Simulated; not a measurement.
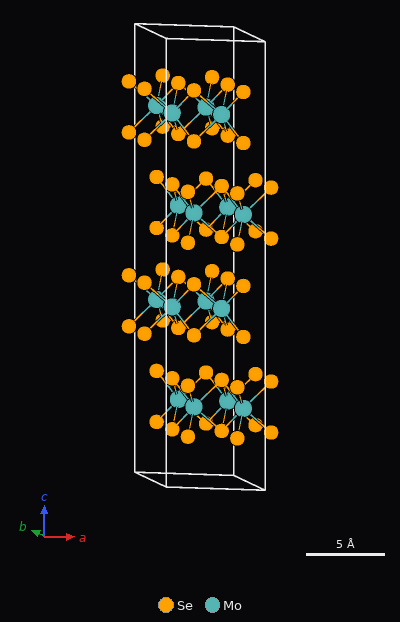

Fig. 1: The structure as given in the input (ball-and-stick view of the 2 × 2 repeat of the cell, with the vacuum cut short, seen slightly off an axis; bonded neighbours outside the cell are drawn too). An atom can appear more than once, as a periodic image.

Geometry relaxation of MoSe2

The run: geometry relaxation of MoSe2 (slab, 12 atoms in the cell). Method and program: DFT, PBE, dispersion d3bj, plane waves, PAW.

The structure derives from an entry of the Crystallography Open Database. The input holds or restrains some coordinates.

### Input file
```yaml
crystal:
  lattice:
    - [3.2761977891, 0.0, 0.0]
    - [-1.6380988945, 2.8372705132, 0.0]
    - [0.0, 0.0, 39.4467184635]
  atoms:
    - { symbol: Se, position: [0.3333333333, 0.6666666667, 0.215480535] }
    - { symbol: Mo, position: [0.6666666667, 0.3333333333, 0.2579310109] }
    - { symbol: Se, position: [0.3333333333, 0.6666666667, 0.3003814867] }
    - { symbol: Se, position: [0.6666666667, 0.3333333333, 0.3768598611] }
    - { symbol: Mo, position: [0.3333333333, 0.6666666667, 0.419310337] }
    - { symbol: Se, position: [0.6666666667, 0.3333333333, 0.4617608128] }
    - { symbol: Se, position: [0.3333333333, 0.6666666667, 0.5382391872] }
    - { symbol: Mo, position: [0.6666666667, 0.3333333333, 0.580689663] }
    - { symbol: Se, position: [0.3333333333, 0.6666666667, 0.6231401389] }
    - { symbol: Se, position: [0.6666666667, 0.3333333333, 0.6996185133] }
    - { symbol: Mo, position: [0.3333333333, 0.6666666667, 0.7420689891] }
    - { symbol: Se, position: [0.6666666667, 0.3333333333, 0.784519465] }
basis:
  ecutwfc: 420
kpoints:
  mp_grid: { grid: [0, 9, 1] }
hamiltonian:
  xc: pbe
  dispersion: d3bj
scf:
  occupations: { method: gaussian, width: 0.05 }
  max_iter: 60
output:
  forces: true
  eigenvalues: true
relax:
  adjacent_minimum: "off"
  f_tol: 0.03
  max_steps: 70
  constraints: [{ sites: [0, 1, 2, 3, 4, 5] }]
efield:
  axis: 3
  dipole_correction: true
  ramp_width: 0.04
```

Machine: 4 threads of Intel Xeon (Granite Rapids), 32 GiB of memory available, shared host.

Command:
```bash
dft run input.yaml --threads 4 --pin off --max-ram 10240MiB --backend cpu --events-out ev --progress --plain --runs-dir out
```

### Output
```
Error: invalid value for `kpoints.mp_grid.grid`: each dimension must be in 1..=255
```

### Outcome

```tsv
quantity	value
outcome	refused by the program
```

### Diagnosis

This input holds a deliberate fault: a mesh with a zero or a mesh and a spacing (`kpoints.mp_grid.grid`). The program refused the input: “invalid value for `kpoints.mp_grid.grid`: each dimension must be in 1..=255”
